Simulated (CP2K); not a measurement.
# RhH: 6 runs along one coordinate

System: RhH (Fm-3m, 2 atoms in the cell).
Method: Kohn-Sham DFT of a periodic cell, PBE, GTH-PBE with UZH-TZVP basis, no spin polarisation (CP2K 2026.2).

The 6 runs differ only in the geometry, by an even scaling of the cell at fixed fractional positions. The structure derives from a Materials Project entry.

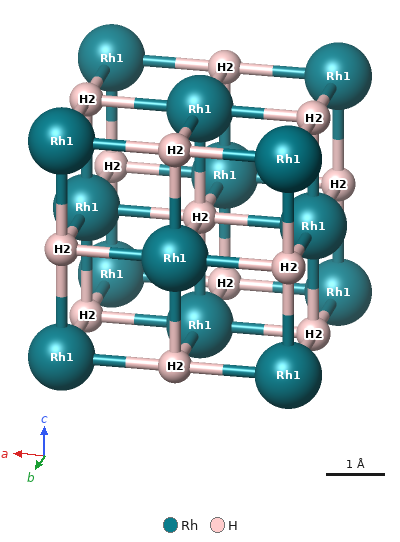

Figure 1. The structure of run 4 (ball-and-stick view of the cell 4 times as large as that of the calculation, set on its symmetry axes, seen at an oblique angle; atoms are numbered from 1 in the order of the input).

### Input of run 4
```
&GLOBAL
  PROJECT hrh_eos
  RUN_TYPE ENERGY_FORCE
  PRINT_LEVEL LOW
&END GLOBAL
&FORCE_EVAL
  METHOD QS
  STRESS_TENSOR ANALYTICAL
  &DFT
    BASIS_SET_FILE_NAME BASIS_MOLOPT_UZH
    POTENTIAL_FILE_NAME POTENTIAL_UZH
    WFN_RESTART_FILE_NAME previous-RESTART.kp
    &MGRID
      CUTOFF 550
      REL_CUTOFF 60
      NGRIDS 4
    &END MGRID
    &QS
      METHOD GPW
      EPS_DEFAULT 1.0E-10
    &END QS
    &KPOINTS
      SCHEME MONKHORST-PACK 11 11 11
      GAMMA_CENTERED T
      SYMMETRY T
      SYMMETRY_BACKEND SPGLIB
    &END KPOINTS
    &SCF
      SCF_GUESS RESTART
      EPS_SCF 1.0E-6
      MAX_SCF 100
      ADDED_MOS 13
      CHOLESKY OFF
      EPS_EIGVAL 1.0E-7
      &DIAGONALIZATION ON
        ALGORITHM STANDARD
      &END DIAGONALIZATION
      &MIXING ON
        METHOD BROYDEN_MIXING
        ALPHA 0.4
        BETA 1.5
        NBUFFER 8
      &END MIXING
      &SMEAR ON
        METHOD FERMI_DIRAC
        ELECTRONIC_TEMPERATURE [K] 580.226
      &END SMEAR
    &END SCF
    &XC
      &XC_FUNCTIONAL
        &GGA_X_PBE
        &END GGA_X_PBE
        &GGA_C_PBE
        &END GGA_C_PBE
      &END XC_FUNCTIONAL
    &END XC
    &PRINT
      &KPOINTS ON
      &END KPOINTS
      &MULLIKEN ON
      &END MULLIKEN
      &MO ON
        ENERGIES T
        OCCUPATION_NUMBERS T
        &EACH
          QS_SCF 0
        &END EACH
        ADD_LAST NUMERIC
      &END MO
    &END PRINT
  &END DFT
  &SUBSYS
    &CELL
      ABC 2.8649236562 2.8649236563 2.8649236563
      ALPHA_BETA_GAMMA 60.0000000006 60.0000000010 60.0000000013
      PERIODIC XYZ
    &END CELL
    &COORD
      Rh  0.0000000000 0.0000000000 0.0000000000
      H   2.8649236562 1.6540644442 1.1696001850
    &END COORD
    &KIND Rh
      BASIS_SET TZVP-MOLOPT-PBE-GTH-q17
      POTENTIAL GTH-PBE-q17
    &END KIND
    &KIND H
      BASIS_SET TZVP-MOLOPT-PBE-GTH-q1
      POTENTIAL GTH-PBE-q1
    &END KIND
    &PRINT
      &ATOMIC_COORDINATES ON
      &END ATOMIC_COORDINATES
      &CELL ON
      &END CELL
    &END PRINT
  &END SUBSYS
  &PRINT
    &FORCES ON
    &END FORCES
    &STRESS_TENSOR ON
    &END STRESS_TENSOR
  &END PRINT
&END FORCE_EVAL
```

Command:
```bash
OMP_NUM_THREADS=1 cp2k.psmp -i hrh_eos.inp -o hrh_eos.out
```

Lattice vectors (Å) and fractional positions of run 4:
```
   2.864924    0.000000    0.000000
   1.432462    2.481097    0.000000
   1.432462    0.827032    2.339200
Rh  0.000000  0.000000  0.000000
H   0.500000  0.500000  0.500000
```

Run 3 has the same physical settings and fractional positions; its lattice vectors (Å) are:
```
   2.826973    0.000000    0.000000
   1.413487    2.448231    0.000000
   1.413487    0.816077    2.308214
```

### Results, with one run withheld

```csv
run,volume per atom (Å³),"free energy per atom, from the lowest run given (meV)",pressure (GPa)
1,7.662,41.07,22.35
2,7.825,21.81,15.64
3,7.988,?,?
4,8.314,0.00,−0.43
5,8.477,2.63,−4.66
6,8.640,9.33,−8.44
```

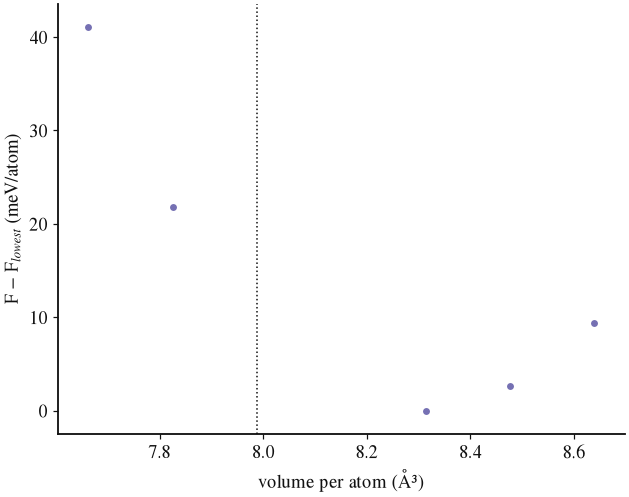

Figure 2. Free energy per atom of the runs given; the dotted line marks run 3.

What should run 3 give?

A cubic polynomial in V^(−2/3) (the Birch–Murnaghan form), fitted to the 5 runs given, misses them by under 0.01 meV per atom. With x = V^(−2/3) − 0.24654 Å⁻², it reads F = 1.4843 + 1171.1 x + 2.2894e+05 x² + 3.881e+05 x³ (meV per atom). At run 3 it gives 9.00 meV per atom, and the run itself gives 9.00. The slope of the fit gives a pressure −dF/dV of 9.66 GPa there, and the run prints 9.66 GPa. The fit has its minimum at 8.299 Å³ per atom, where V d²F/dV² gives 231 GPa: the bulk modulus at this level, since symmetry fixes the shape and the positions.

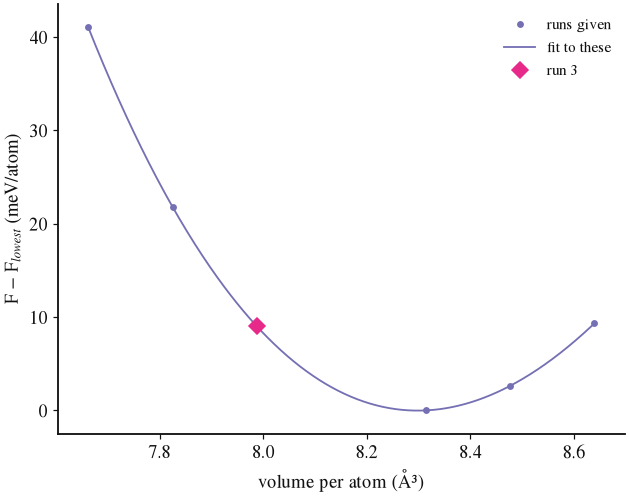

Figure 3. The fit and the withheld run.

### Some lines of the output (run 3)
```
[...]
 CELL| Volume [angstrom^3]:                                            15.975338
 CELL_REF| Volume [angstrom^3]:                                        15.975338
                        Smear method:                                FERMI_DIRAC
  Step     Update method      Time    Convergence         Total energy    Change
  Fermi energy:                                                 0.59445988991618
  Total energy:                                              -110.12207083674551
  Total energy (extrapolated to T->0):                       -110.12173770753256
 MO| E(Fermi):            0.594460 a.u.         16.176076 eV
```

Timing: 6 timed runs behind this (PBE single point; inputs of 2 atoms) took 1.9 to 2.2 min of wall time each (median 2.1 min), on one thread of Arm Neoverse V2. The hosts were shared with other jobs, which can slow a run.
